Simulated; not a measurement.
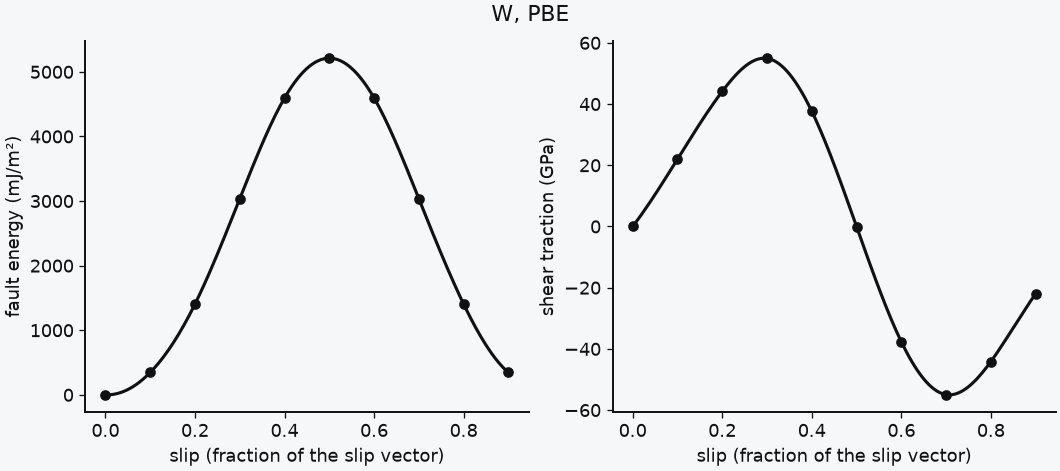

Figure. Fault energy and shear traction against slip for W, space group Im-3m (No. 229).

The points at slip 0.6, 0.7, 0.8 and 0.9 follow from computed ones by symmetry.

The highest fault energy among the points, a lower bound to the barrier to rigid slip along this vector, is 5210 mJ/m² at slip 0.5; no local minimum, hence no metastable fault, shows among the points. The shear traction goes from 0 GPa at slip 0.0 to −22 GPa at 0.9, not monotonically, with a high of 55 GPa at 0.3 and a low of −55 GPa at 0.7. The spacing at cut is 2.25 Å.

Calculation: rigid slide of a crystal across a plane by tilting cell vector c, one fault a cell, unrelaxed, by plane-wave density functional theory with PAW datasets, free energies less that of the undisturbed cell; scalar-relativistic. Level: PBE, no spin polarisation.

```
          setting                                       value
      wave cutoff                                      420 eV
           k mesh                                     22×22×7
      occupations                                    Gaussian
   smearing width                                     0.15 eV
          k shift                      (0, 0, 0) (mesh steps)
            start                                     relaxed
height of the cut               0 (fraction of cell vector c)
      slip vector  (1, 1) (multiples of cell vectors a and b)
```

Structure:
```
CELL_PARAMETERS angstrom
-1.59178 1.59178 -1.59178
-1.59178 -1.59178 1.59178
0.00000 6.36712 6.36712
ATOMIC_POSITIONS crystal
W 0.00000 0.00000 0.87500
W 0.50000 0.50000 0.12500
W 0.00000 0.00000 0.37500
W 0.50000 0.50000 0.62500
```

Caveats: atoms far too close at some points of the scan.

Time and hardware: 6 of the runs behind this (PBE single point; inputs of 4 atoms) took 24 to 35 s of wall time each (median 30 s), on 2 threads of AMD EPYC 7R32 (Zen 2). Launch command: `dft run input.yaml --threads 2 --pin off --max-ram 5120MiB --backend cpu --events-out ev --progress --plain --runs-dir out`. The hosts were shared, so the times are rough. The program was a development build.
